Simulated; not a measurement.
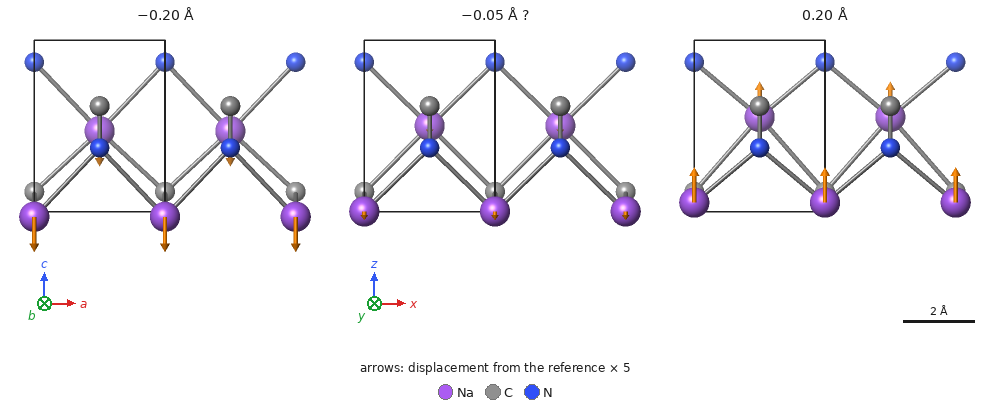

Energy scan for solid NaCN (Imm2), in which the whole Na sublattice is shifted rigidly, along Cartesian [0 0 1], all else fixed. Style: ball-and-stick. Shown: the conventional cell (2 times the calculation's cell), repeated 2 × 1 × 1 with one cell outlined, along the b axis. Orange arrows: displacements from the reference. Lengths and directions refer to the drawn axes.

Method: DFT PBE, scalar-relativistic, plane waves, PAW. (plane-wave cutoff 420 eV; k-point mesh 8 × 8 × 8; occupations gaussian; smearing width 0.05 eV; no spin polarisation). Energies (free energies at the smearing named) are counted from the cell as listed in its source, which wasn't relaxed.

```csv
displacement (Å),ΔE (meV/cell)
−0.200,47.3
−0.150,28.8
−0.100,14.9
−0.050,?
0.000,0.0
0.050,−0.9
0.100,2.5
0.150,10.4
0.175,16.0
0.200,22.8
```

### Estimate the missing energy from the other rows, and compare with the calculation.

A straight line between the two neighbours gives 7.5 meV/cell. A cubic through the four nearest rows (−0.150, −0.100, 0.000, 0.050) gives, with Lagrange weights, (−0.1667)(28.8) + (0.6667)(14.9) + (0.6667)(0.0) + (−0.1667)(−0.9) = 5.3 meV/cell. The calculation gives 5.3 meV/cell, so the cubic is right to the digits shown and the straight line 2.2 meV/cell too high, as the curve bends upwards here.

The whole profile:

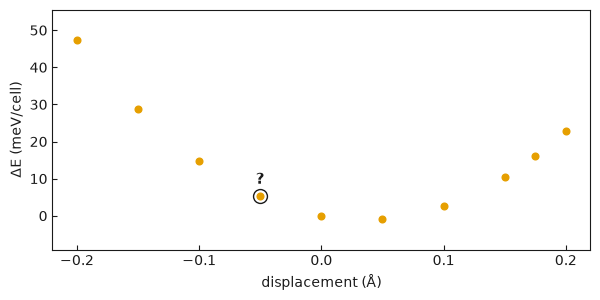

Cost: 10 of the runs behind this (PBE single point; inputs of 3 atoms) needed 1.4 s of wall time each, on one thread (processor not recorded). The program was a development build.
